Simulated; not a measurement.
## Single-point calculation, with input and output: Ti

Ti (1 atom in the cell), computed with DFT r2SCAN, scalar-relativistic, plane waves, PAW, no spin polarisation.

The structure derives from an entry of the Crystallography Open Database. It belongs to a series of runs on one base structure; here: volume × 0.91.

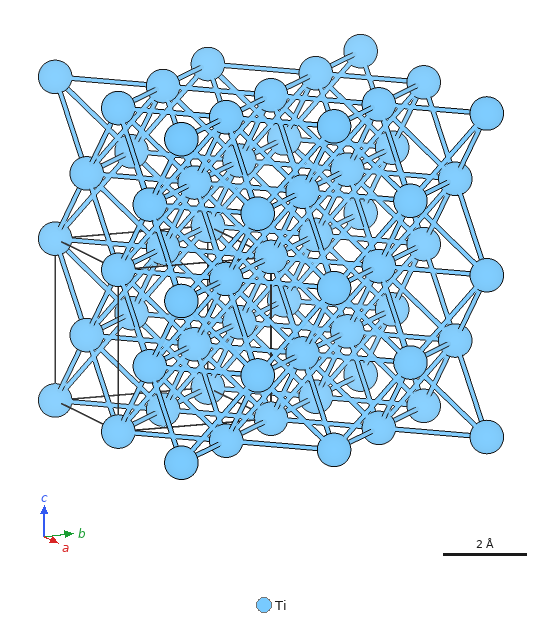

The structure (ball-and-stick view of the cell 4 times as large as that of the calculation, set on its symmetry axes, repeated 2 × 2 × 2, seen slightly off an axis).

Summary:

- outcome: converged
- space group (tolerance 0.01 Å): Fm-3m (225)
- electrons treated: 12
- free energy: −2504.2466 eV
- Fermi energy: 14.820 eV
- gap on the k-point mesh: none (metallic)
- pressure: 12.24 GPa
- largest force (length of the vector): under 0.001 eV/Å
- hardware: 1 thread of Intel Xeon (Sapphire Rapids), 192 GiB of memory available, shared host
- wall time: 3.1 s
- peak memory: 0.42 GiB

Notes:

The cell is under a pressure of 12.2 GPa at this level, so it is not at its volume of zero pressure.

Input file:
```yaml
crystal:
  lattice:
    - [0.0, 1.9915490059, 1.9915490059]
    - [1.9915490059, 0.0, 1.9915490059]
    - [1.9915490059, 1.9915490059, 0.0]
  atoms:
    - { symbol: Ti, position: [0.0, 0.0, 0.0] }
basis:
  ecutwfc: 500
kpoints:
  mp_grid: { grid: [18, 18, 18] }
hamiltonian:
  xc: r2scan
scf:
  occupations: { method: gaussian, width: 0.1 }
output:
  forces: true
  stress: true
  eigenvalues: true
```

Run as:
```bash
dft run input.yaml --threads 1 --pin off --max-ram 2560MiB --backend cpu --events-out ev --progress --plain --runs-dir out
```

The program's output:
```
Engine: dft, x86_64-unknown-linux-gnu
Pseudopotentials: kind: paw
Pseudopotential: Ti, paw, valence charge 12, recommended cutoff 500 eV (meta_gga), Ti.paw
Functional definition: r2SCAN
  parameter k0 = 0.174
  parameter k1 = 0.065
  parameter a1 = 4.9479
  exchange = r2scan_x(k0 = k0, k1 = k1, a1 = a1)
  correlation = r2scan_c
Crystal: 1 atoms, lattice volume = 15.798 Å³
Basis set: ecut = 500 eV, 411 PW (Γ), exchange–correlation on 96×96×96 points (64 copies of the dense FFT grid, shifted against one another)
Bands: 10, of which v1, the nominal top of the filled ones, is band 6 counted from 1 (5 counted from 0)
Symmetry: 48 space group operations
Space group: Fm-3m (ITA 225), of the structure as read, at distance tolerance 2.5e-5 Å
k-points: 195 of 5832
Non-local potential: Ti, projectors of the file, l = 0: 3, l = 1: 2, l = 2: 3, l = 3: 1
PAW form: soft (Blöchl's): semilocal exchange-correlation on the pseudo side does not see the compensation charge
PAW frozen core: Ti, regenerated for the run's functional (the file was generated under x = pbe(κ = 0.804, μ = 0.2195149727645171), c = pbe(β = 0.06672455060314922))
PAW one-centre angular grid: Ti, 590 points (default); XC on 160 Gauss nodes
Initial density: superposition of atomic densities (neutral atoms: chi_scale 0, normalization atom), corrected by the library's trained network
Initial wavefunctions: pseudopotential atomic-orbital guess
Functional: x = r2scan, c = r2scan; τ floored in thin density (d = 2e-4 eV/Å³)
SCF iter   1: F=—  HF=-2504.213535 eV  |F-HF|=—  |Δ(HF+E_count)|=         —  Δρ=1.42e-2  dr2=2.76e-2  dr2_τ=1.14e-2  ethr=1.77e-3  ⟨swp⟩=4.5  Hψ=10533  notcnv=0
preconditioner: auto → none  [metal: Δε(μ)=0.002 eV  Ē_g=4.928 eV  σ=0.100 eV  W_gap=0.01  n_scr=0 (ndim 8)  ℏωp=18.7 eV  f_vac=0.000  D(μ)=1.44/eV (n_scr^D=14)]
SCF iter   2: F=—  HF=-2504.246069 eV  |F-HF|=—  |Δ(HF+E_count)|=   3.25e-2  Δρ=4.21e-3  dr2=1.53e-3  dr2_τ=5.96e-4  ethr=2.30e-4  ⟨swp⟩=2.7  Hψ=5252  notcnv=0  defer=12
SCF iter   3: F=—  HF=-2504.246138 eV  |F-HF|=—  |Δ(HF+E_count)|=   6.92e-5  Δρ=1.79e-3  dr2=1.61e-4  dr2_τ=6.37e-5  ethr=1.27e-5  ⟨swp⟩=2.9  Hψ=3100  notcnv=0  defer=12
SCF iter   4: F=—  HF=-2504.246596 eV  |F-HF|=—  |Δ(HF+E_count)|=   4.58e-4  Δρ=1.21e-4  dr2=9.64e-7  dr2_τ=3.89e-7  ethr=1.34e-6  ⟨swp⟩=2.0  Hψ=3104  notcnv=0  defer=12
SCF iter   5: F=—  HF=-2504.246601 eV  |F-HF|=—  |Δ(HF+E_count)|=   5.44e-6  Δρ=2.99e-5  dr2=7.67e-8  dr2_τ=8.34e-9  ethr=8.03e-9  ⟨swp⟩=2.1  Hψ=2954  notcnv=0  defer=12
SCF iter   6: F=-2504.246601 eV  HF=-2504.246601 eV  |F-HF|=9.87e-9  |Δ(HF+E_count)|=   1.09e-7  Δρ=8.25e-6  dr2=6.77e-9  dr2_τ=6.76e-10  ethr=6.39e-10  ⟨swp⟩=2.2  Hψ=7132  notcnv=0
SCF 1 converged in 6 iterations: F = -2504.246601 eV  dr2 = 6.77e-9
  greatest PAW one-centre occupation: 1.000 electrons in one spin orbital (limit 2), on the Ti atom at site 0 (counted from 0), in its partial waves of l = 1
SCF converged after 6 iterations
Free energy (F): -2504.246601 eV
Harris-Foulkes:  -2504.246601 eV  (|F-HF|=9.87e-9)
Internal energy: -2504.239247 eV  (E = F + TS)
E sigma→0 (E₀):  -2504.242924 eV
Entropy (-TS):   -0.007354 eV (-7.354 meV/atom)
Fermi energy:    14.820193 eV
--- Per-component energies (eV) ---
  E_band       = -150.459331
  E_kinetic    = 275.268215
  E_local      = -757.587974  (includes V_loc(G=0)·N_el)
  E_nonlocal   = 7.674359
  E_hartree    = 314.922964
  E_xc         = -93.609710
  E_vxc        = -133.919077  (∫ρ·V_xc dr)
  E_paw        = -1057.244007  (= ΣΔE_a)
  E_vpaw       = -180.974671  (= ΣTr[D̂ρ^β])
  E_aug_tail   = 0.000104  (compensation charges beyond the density's cutoff)
  E_vtau       = 9.236348  (kinetic-family band-sum trace: ∫τ·v_τ [+ j·A + Jᵃ·Aᵃ] dr)
  E_ewald      = -1193.409741
  E_core_change = -0.253457  (= ΣΔE_core)
  E_smearing   = -0.007354  (= −TS)
  E_closure    = 0.000000  (closes the sum)
  Σ components = -2504.246601   (vs F -2504.246601, Δ=0.00e0)
--- Forces (eV/Å), atoms counted from 1 ---
  atom   1  Ti    -0.00000000     0.00000000    -0.00000000
  max |Σ_I F_I| component: 5.34e-32 eV/Å
--- Stress (GPa, compression-positive) ---
       12.237517      -0.000000      -0.000000
        0.000000      12.237517       0.000000
       -0.000000       0.000000      12.237517
  P = ⅓ Tr σ = 12.2375 GPa (122.375 kbar)
--- Band table (eV; the first three rows and the last of 195) ---
  k-point 0: bands = ["-44.0737", "-18.7427", "-18.7427", "-18.7427", "8.1272", "15.8758", "15.8758", "15.8758", "17.9043", "17.9043"]
  k-point 1: bands = ["-44.0681", "-18.7725", "-18.7463", "-18.7463", "8.2417", "15.7976", "15.9184", "15.9184", "17.8741", "17.8741"]
  k-point 2: bands = ["-44.0520", "-18.8578", "-18.7565", "-18.7565", "8.5766", "15.5852", "16.0301", "16.0301", "17.8046", "17.8046"]
  k-point 194: bands = ["-43.8243", "-19.3951", "-19.2992", "-19.0827", "12.9564", "14.0356", "14.7283", "17.4905", "19.3734", "23.8469"]
```

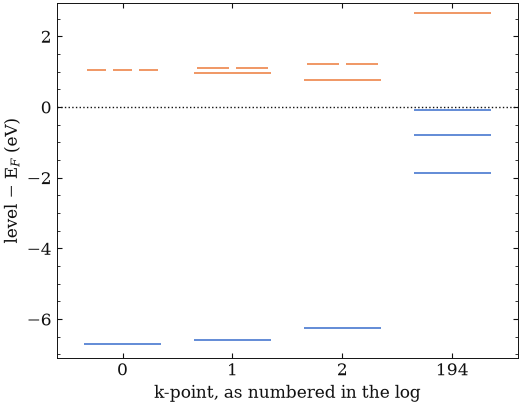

Kohn–Sham levels near the Fermi level (dotted) at the few k-points that the log prints; levels within 0.02 eV of each other stand side by side. The system is metallic on the full mesh.
